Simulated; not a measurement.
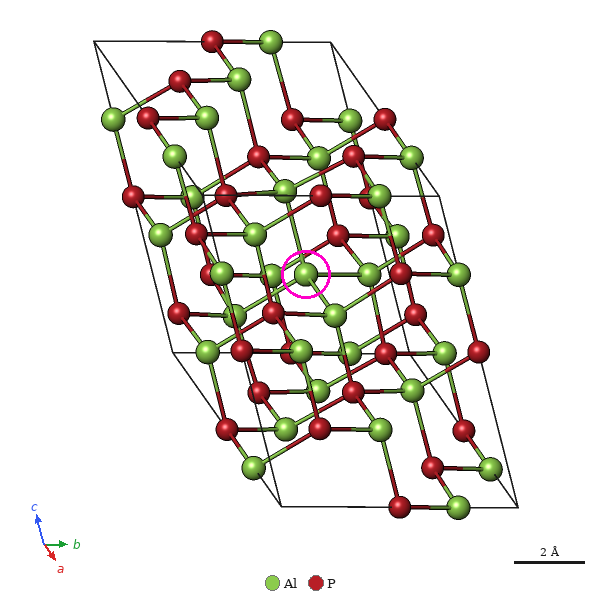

We look at a ball-and-stick model of the crystal from a general direction. The edges of the supercell are marked. The host is AlP, in a cell of 32 sites, and the cell is neutral. A ring marks the defect's site.

Question: What kind of defect was put in?

Answer: Aluminium on a phosphorus site (an antisite). It is bonded to four Al in a tetrahedral arrangement at about 2.5 Å.

The atoms were relaxed in the host's cell with DFT PBE, scalar-relativistic, plane waves, PAW.

Run time: a run of the PBE relaxation behind this (32 atoms in its input) took 24 s of wall time on 4 threads of Arm Neoverse V1, with a peak memory of 0.95 GiB. The machine was shared with other jobs. The program was a development build.
